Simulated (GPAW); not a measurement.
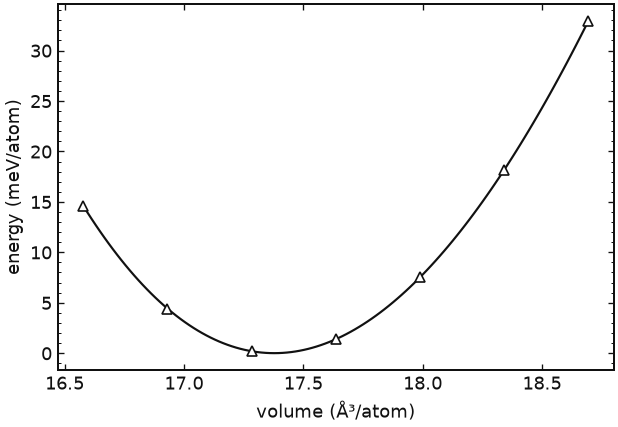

The plot gives the computed energy against volume.

Method: PAW DFT in plane waves, on a grid or in atomic orbitals, no spin polarisation; energies at scaled volumes of the given cell, shape and fractions fixed, counted from the fit's minimum, third-order Birch-Murnaghan fit (GPAW 26.7.0). Level: r2SCAN.

> For which of these solids was it computed?
A. Cu, Fm-3m (No. 225)
B. Ti, P6_3/mmc (No. 194)
C. Zr₂O, Pn-3m (No. 224)

B, Ti: energy from 0.22 meV/atom to 32.93 meV/atom, V0 17.38 Å³/atom, B0 118 GPa. The others give: Zr₂O, energy from 0.08 meV/atom to 51.17 meV/atom, V0 18.88 Å³/atom, B0 138 GPa; Cu, energy from 0.00 meV/atom to 33.08 meV/atom, V0 11.57 Å³/atom, B0 162 GPa.

For Cu, limits of the calculation: the fit and the printed pressures may not fully agree, or the minimum may lie near the end of the range.

For Ti, limits of the calculation: the fit and the printed pressures may not fully agree, or the minimum may lie near the end of the range; the atomic fractions, and in a volume scan the shape, are frozen while scaling, which makes layered, chain and framework solids too stiff.

For Zr₂O, limits of the calculation: the fit and the printed pressures may not fully agree, or the minimum may lie near the end of the range.

Time and hardware: 3 timed runs behind this (r2SCAN equation of state) took 91 s to 25 min of wall time each, on 1 to 4 threads or MPI ranks of various AMD EPYC and Arm Neoverse processors. The hosts were shared with other jobs.
